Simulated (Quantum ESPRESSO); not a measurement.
# Bi: 7 runs along one coordinate

System: Bi (Im-3m, 1 atom in the cell).
Method: Kohn-Sham DFT of a periodic cell, PBE, SSSP 1.3 efficiency PBE, no spin polarisation (Quantum ESPRESSO 7.5).

The 7 runs differ only in the geometry, by an even scaling of the cell at fixed fractional positions. The structure derives from a Materials Project entry.

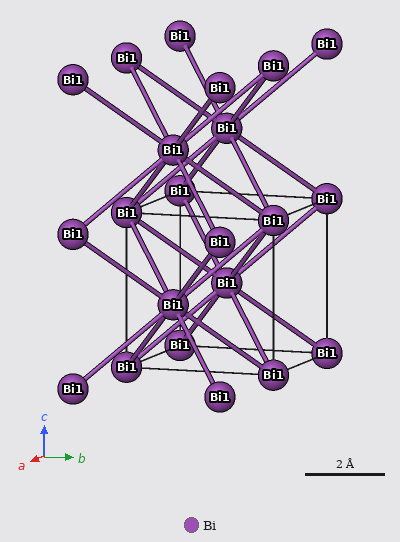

Figure 1. The structure of run 4 (ball-and-stick view of the cell 2 times as large as that of the calculation, set on its symmetry axes, repeated 2 × 1 × 2, seen slightly off an axis; atoms are numbered from 1 in the order of the input).

### Input of run 4
```
&CONTROL
  calculation = 'scf'
  prefix = 'pwscf'
  outdir = './tmp'
  pseudo_dir = './pseudo'
  tprnfor = .true.
  tstress = .true.
  disk_io = 'nowf'
/
&SYSTEM
  ibrav = 0
  nat = 1
  ntyp = 1
  ecutwfc = 55
  ecutrho = 440
  nbnd = 13
  occupations = 'smearing'
  smearing = 'fd'
  degauss = 0.00367493
/
&ELECTRONS
  conv_thr = 2d-10
  electron_maxstep = 120
  mixing_beta = 0.5
/
ATOMIC_SPECIES
Bi   208.9804 Bi_pbe_v1.uspp.F.UPF
CELL_PARAMETERS angstrom
  -1.9814305318    1.9814305318    1.9814305318
   1.9814305318   -1.9814305318    1.9814305318
   1.9814305318    1.9814305318   -1.9814305318
ATOMIC_POSITIONS crystal
Bi     0.0000000000    0.0000000000    0.0000000000
K_POINTS automatic
9 9 9 0 0 0
```

Command:
```bash
OMP_NUM_THREADS=1 pw.x -in pw.in > pw.out
```

Run 3 differs from it as follows:
```diff
-  -1.9814305318    1.9814305318    1.9814305318
-   1.9814305318   -1.9814305318    1.9814305318
-   1.9814305318    1.9814305318   -1.9814305318
+  -1.9681319396    1.9681319396    1.9681319396
+   1.9681319396   -1.9681319396    1.9681319396
+   1.9681319396    1.9681319396   -1.9681319396
```

### Results, with one run withheld

| run | volume per atom (Å³) | free energy per atom, from the lowest run given (meV) | pressure (GPa) |
| --- | --- | --- | --- |
| 1 | 29.250 | 32.21 | 4.63 |
| 2 | 29.872 | 16.53 | 3.17 |
| 3 | 30.495 | ? | ? |
| 4 | 31.117 | 0.92 | 0.65 |
| 5 | 31.739 | 0.00 | −0.42 |
| 6 | 32.362 | 3.00 | −1.37 |
| 7 | 32.984 | 9.46 | −2.21 |

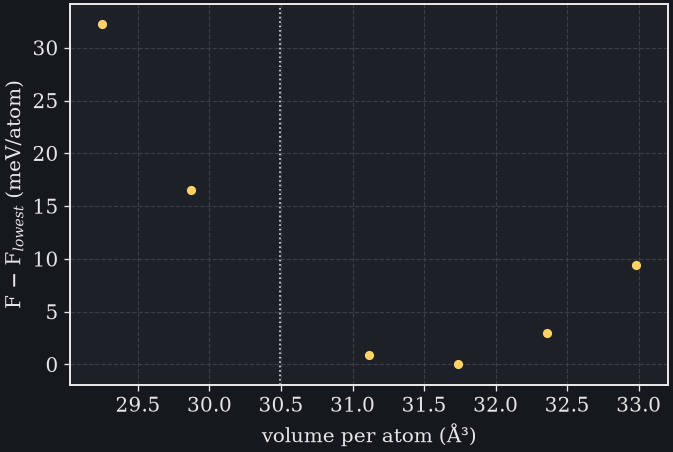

Figure 2. Free energy per atom of the runs given; the dotted line marks run 3.

Estimate the energy of run 3 from the others.

A cubic polynomial in V^(−2/3) (the Birch–Murnaghan form), fitted to the 6 runs given, misses them by at most 0.02 meV per atom. With x = V^(−2/3) − 0.10096 Å⁻², it reads F = 0.68682 + 1983.8 x + 1.1764e+06 x² + 3.6299e+06 x³ (meV per atom). At run 3 it gives 6.27 meV per atom, and the run itself gives 6.28. The slope of the fit gives a pressure −dF/dV of 1.98 GPa there, and the run prints 1.84 GPa. The two needn't agree exactly: the fit is approximate, and the printed stress carries an error of its own. The fit has its minimum at 31.569 Å³ per atom, where V d²F/dV² gives 52.8 GPa: the bulk modulus at this level, since symmetry fixes the shape and the positions.

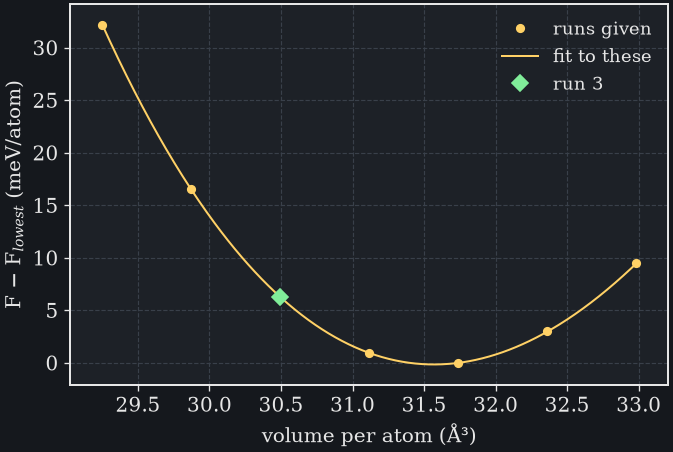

Figure 3. The fit and the withheld run.

### Some lines of the output (run 3)
```
[...]
     unit-cell volume          =     205.7876 (a.u.)^3
     number of k points=    35  Fermi-Dirac smearing, width (Ry)=  0.0037
     total energy              =    -185.15666837 Ry
     total energy              =    -185.26122481 Ry
     total energy              =    -185.26508994 Ry
     total energy              =    -185.26513205 Ry
     total energy              =    -185.26513886 Ry
     total energy              =    -185.26513905 Ry
     total energy              =    -185.26513906 Ry
     the Fermi energy is    12.2231 ev
!    total energy              =    -185.26513906 Ry
     The total energy is F=E-TS. E is the sum of the following terms:
     Computing stress (Cartesian axis) and pressure
          total   stress  (Ry/bohr**3)                   (kbar)     P=       18.43
```

Notes on the run: negative rho. Spin–orbit coupling is left out, which matters for Bi.

Time and hardware: 7 timed runs behind this (PBE single point) took 15 to 18 s of wall time each (median 16 s), on one thread of Arm Neoverse N1. The hosts were shared with other jobs.
